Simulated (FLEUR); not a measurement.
System: GeSe, space group Pnma (No. 62), 8 atoms in the cell. The cell is scaled at fixed shape and fractional positions. At 22.57 Å³/atom, a = 10.79 Å, b = 3.82 Å, c = 4.38 Å, α = 90.00°, β = 90.00°, γ = 90.00°. FLEUR MaX-R8.1 (later development tree); PW91, all-electron, no spin polarisation, no spin-orbit coupling, 3×7×6 k mesh, Fermi-Dirac smearing of 0.05 eV.

At 22.57 Å³/atom the direct gaps are 0.74 eV (Γ) and 1.74 eV (Y).

How does each gap move from 21.21 Å³/atom to 23.47 Å³/atom?

Γ rises by 0.20 eV and Y falls by 0.03 eV. Straight lines against ln V have slopes of +2.0 eV at Γ and −0.2 eV at Y.

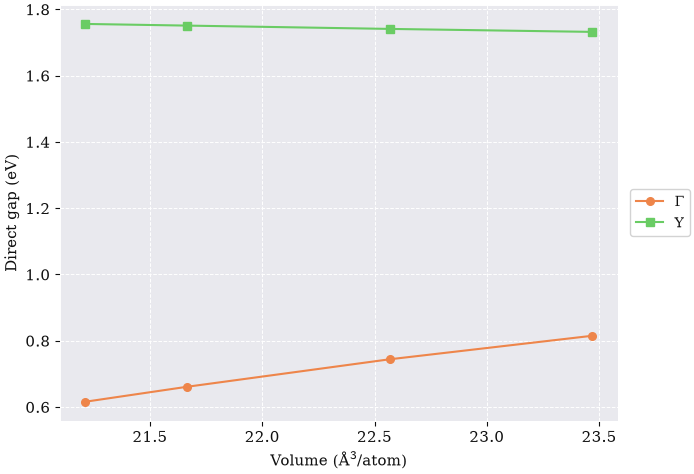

Direct gap at each named k point. In reduced coordinates of the cell that was run, Y is (0, 0, 0.5).

| volume | Γ (eV) | Y (eV) |
| --- | --- | --- |
| 21.21 Å³/atom | 0.62 | 1.76 |
| 21.66 Å³/atom | 0.66 | 1.75 |
| 22.57 Å³/atom | 0.74 | 1.74 |
| 23.47 Å³/atom | 0.81 | 1.73 |

The smallest gap over all k points computed is 0.50, 0.55, 0.65 and 0.73 eV in turn; it lies up to 0.11 eV under the lowest value plotted. Spin-orbit coupling is left out, which matters for Se and Ge. LDA, GGA and most meta-GGA functionals understate gaps. A mesh with an odd division misses points of the zone boundary, where a smaller gap can lie.

Timing: 4 timed runs behind this (PW91 equation of state; inputs of 8 atoms) needed 8.9 to 12 min of wall time each, on one thread of Arm Neoverse V2. Launch command: `inpgen -f crystal.txt -profile fastHighL; fleur_MPI`. The hosts were shared with other jobs.
